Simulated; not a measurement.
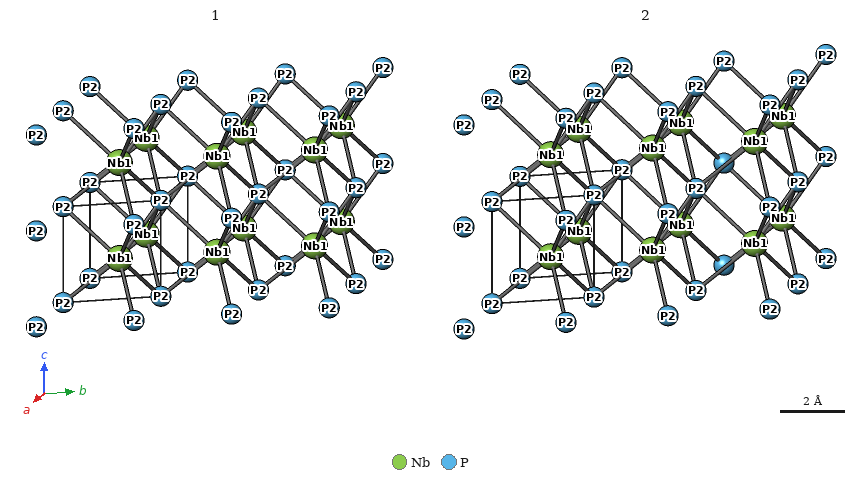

Two geometries of crystalline NbP (a generated structure, set up in P-6m2) (coarse preliminary run), drawn at one scale. One is the start of a relaxation, the other its converged end. A ball-and-stick model of the cell of the calculation, repeated 2 × 3 × 2 with one cell outlined, seen slightly off an axis.

Computed with an electronic-structure code, DFT PBEsol, scalar-relativistic, plane waves, PAW. (plane-wave cutoff 420 eV; k-point mesh 6 × 6 × 6; occupations gaussian; smearing width 0.1 eV; no spin polarisation; cell and atoms relaxed; force threshold 0.05 eV/Å; at most 60 steps)

Question: Which one is relaxed?

Answer: Structure 2 is the relaxed one. Case: N → P, Ta → Nb on all its sites, cell and atoms relaxed. The atoms keep their places relative to the cell (all moves are under 0.005 Å). The volume changes by +16.1 %, with a = b 3.163 → 3.305 Å (+4.5 %), c 3.105 → 3.303 Å (+6.4 %). Near-neighbour distances that change, for instance: Nb1–Nb1 3.105 → 3.303 Å, Nb1–Nb1 (another image) 3.163 → 3.305 Å, Nb1–P2 2.397 → 2.523 Å. The space group stays P-6m2 (No. 187). Over 4 accepted moves (5 points after the start) the energy falls by 0.523 eV per cell of the calculation. All forces vanish by symmetry, so only the cell relaxes. Pressure: 42.61 GPa at the start and 0.08 GPa at the end. At 1 point the geometry stayed and the basis and grid were re-selected for the new cell (energy shift of 1.9 meV per cell of the calculation at most each time). Cost: 8 s on 1 thread of Arm Neoverse V1, with other jobs on the host, peak memory 0.29 GiB.
